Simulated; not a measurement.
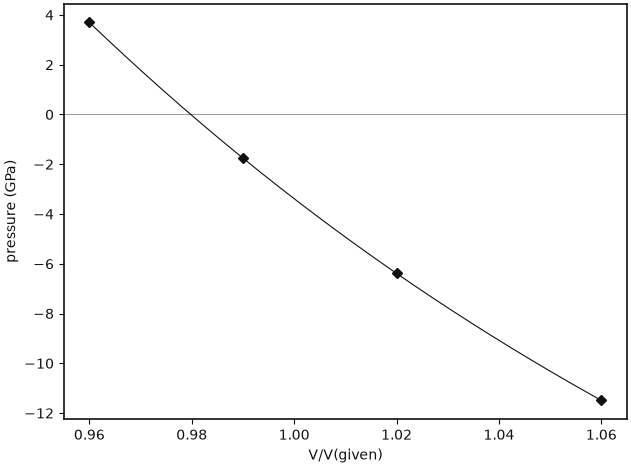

The figure shows the pressure against V/V(given) for AlNi, space group Pm-3m (No. 221).

Cell as given: a = 2.881 Å, b = 2.881 Å, c = 2.881 Å, α = 90.00°, β = 90.00°, γ = 90.00°; 2 atoms.

Computed with an electronic-structure code: periodic Kohn-Sham DFT of a crystal at fixed atoms, scaled to the stated factor times the given cell; pressure positive in compression. Level: PBEsol, collinear spin. The state reached is without moments.

method all-electron PAW; relativity scalar; k mesh 13×13×13; occupations Fermi–Dirac; smearing width 0.05 eV; nucleus Gaussian.

V(given) is 11.96 Å³/atom.

Give the values behind the plot as a table.

```csv
V/V(given),pressure (GPa)
0.96,3.7
0.99,-1.8
1.02,-6.4
1.06,-11.5
```

Limits of the calculation: the moment on Ni can depend on the start.

Run times: 4 timed runs behind this (inputs of 2 atoms) took 24 to 34 s of wall time each, on one thread of Arm Neoverse V1 or Arm Neoverse V2. The hosts were shared, so the times are rough. The program was a development build.
